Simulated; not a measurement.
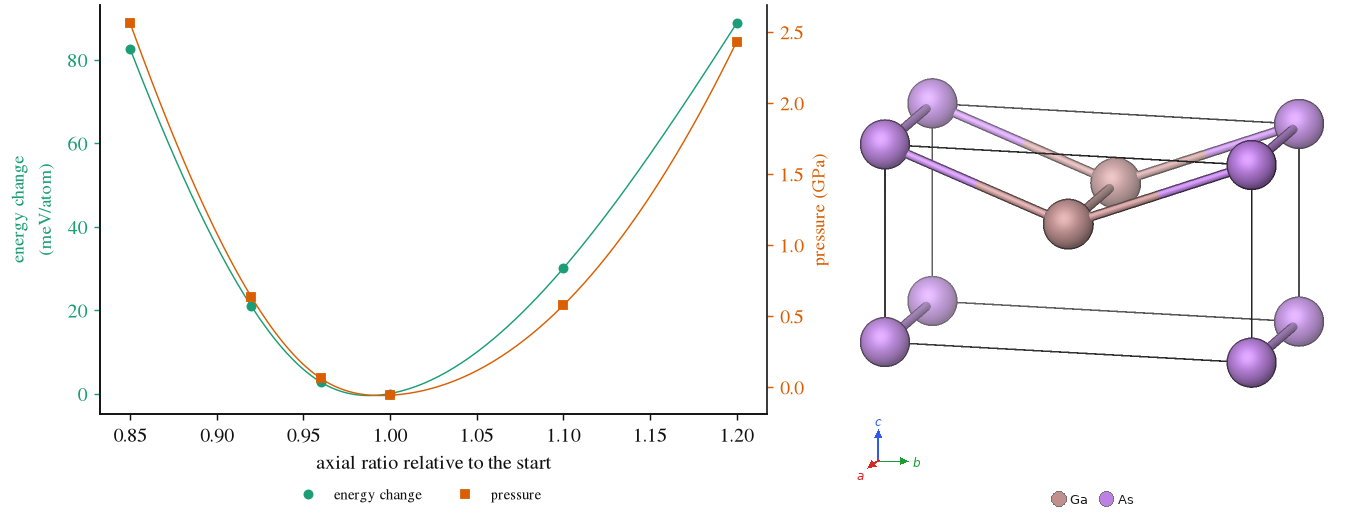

The picture above shows the energy change and pressure against relative axial ratio for GaAs, space group Pmm2 (No. 25). The cell is drawn beside the plot.

The given structure:
```yaml
crystal:
  lattice:
    - [2.67506, 0.00000, 0.00000]
    - [0.00000, 5.26948, 0.00000]
    - [0.00000, 0.00000, 2.82210]
  atoms:
    - { symbol: Ga, position: [0.00000, 0.50000, 0.64939] }
    - { symbol: As, position: [0.00000, 0.00000, 0.00061] }
```

Computed with an electronic-structure code: deformation of a crystal at fixed volume, lengths along the axis scaled against those across it, fractional coordinates fixed, by plane-wave density functional theory with PAW datasets, free energies less that of the undisturbed cell, pressure positive in compression; scalar-relativistic. Level: PBE, no spin polarisation.

- wave cutoff: 420 eV
- k mesh: 20×10×18
- occupations: Gaussian
- smearing width: 0.15 eV
- k shift: (0, 0, 0) (mesh steps)
- start: as given
- path: axial
- axis direction: (0, 0, 1) (Cartesian unit vector)

Where is the energy change lowest, and are there other minima?

Answer. The lowest computed point is at relative axial ratio 1.00 (0.00 meV/atom), and no other minimum shows among the points.

How does the pressure vary with relative axial ratio?

Answer. It goes from 2.560 GPa at relative axial ratio 0.85 to 2.431 GPa at 1.20, not monotonically, with a low of −0.059 GPa at 1.00.

Note: reference crystal is not relaxed; the atomic fractions, and in a volume scan the shape, are frozen while scaling, which makes layered, chain and framework solids too stiff.

Run times: 6 of the runs behind this (PBE single point; inputs of 2 atoms) took 47 to 61 s of wall time each (median 58 s), on one thread of AMD EPYC (Zen 3). Launch command: `dft run input.yaml --threads 1 --pin off --max-ram 2560MiB --backend cpu --events-out ev --progress --plain --runs-dir out`. The hosts were shared, and the program was a development build.
